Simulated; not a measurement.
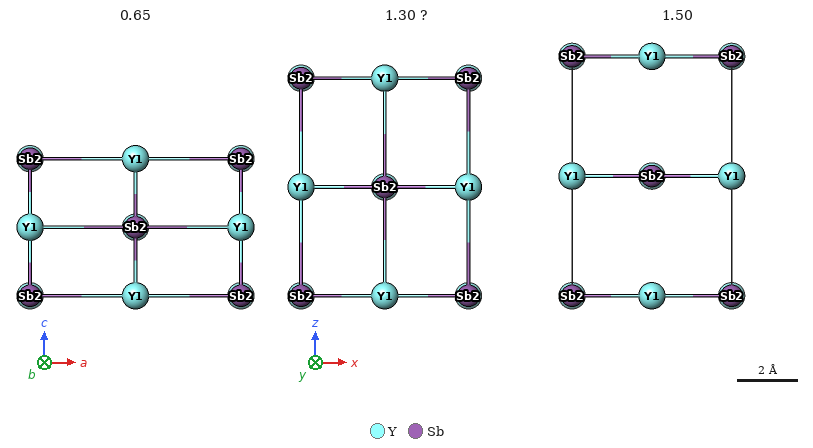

Energy scan for solid YSb (Fm-3m), in which the ratio of the cell's length along z to its lengths across, counted as 1 for the reference, is changed at fixed volume (a tetragonal or Bain path), with the atoms kept at their fractional coordinates. x, y and z are the Cartesian axes of the input. A ball-and-stick model of the conventional cell (4 times the calculation's cell), seen along the b axis. Lengths and directions refer to the drawn axes.

All numbers below come from DFT PBEsol, scalar-relativistic, plane waves, PAW. Settings: plane-wave cutoff 420 eV; k-point mesh 14 × 14 × 14; occupations gaussian; smearing width 0.15 eV; no spin polarisation. Energies (free energies at the smearing named) are counted from the cell as listed in its source, which wasn't relaxed.

| axial ratio over its reference value | E − E(ref) (meV/atom) |
| --- | --- |
| 0.650 | 2763 |
| 0.707 | 1590 |
| 0.780 | 697 |
| 0.850 | 258 |
| 0.920 | 60 |
| 0.960 | 13 |
| 1.000 | 0 |
| 1.050 | 17 |
| 1.100 | 62 |
| 1.200 | 211 |
| 1.300 | ? |
| 1.414 | 717 |
| 1.500 | 978 |

Question: Estimate the missing energy from the other rows, and compare with the calculation.

Answer: A straight line between the two neighbours gives 447 meV/atom. A cubic through the four nearest rows (1.100, 1.200, 1.414, 1.500) gives, with Lagrange weights, (−0.1815)(62) + (0.7103)(211) + (0.6922)(717) + (−0.2209)(978) = 419 meV/atom. The calculation gives 419 meV/atom, so the cubic is right to the digits shown and the straight line 28 meV/atom too high, as the curve bends upwards here.

The whole profile:

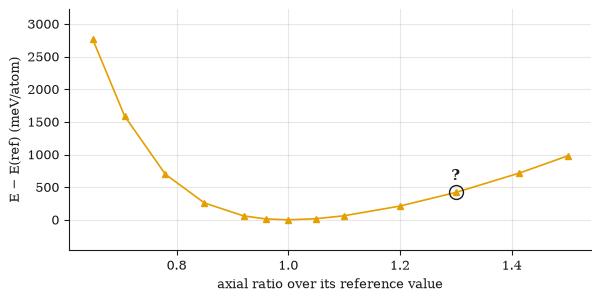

Cost: 12 of the runs behind this (PBEsol single point; inputs of 2 atoms) took 6.9 to 15 s of wall time each (median 12 s), on one thread of Arm Neoverse V1. Launch command: `dft run input.yaml --threads 1 --pin off --max-ram 2560MiB --backend cpu --events-out ev --progress --plain --runs-dir out`. The hosts were shared, so the times are rough. The program was a development build.
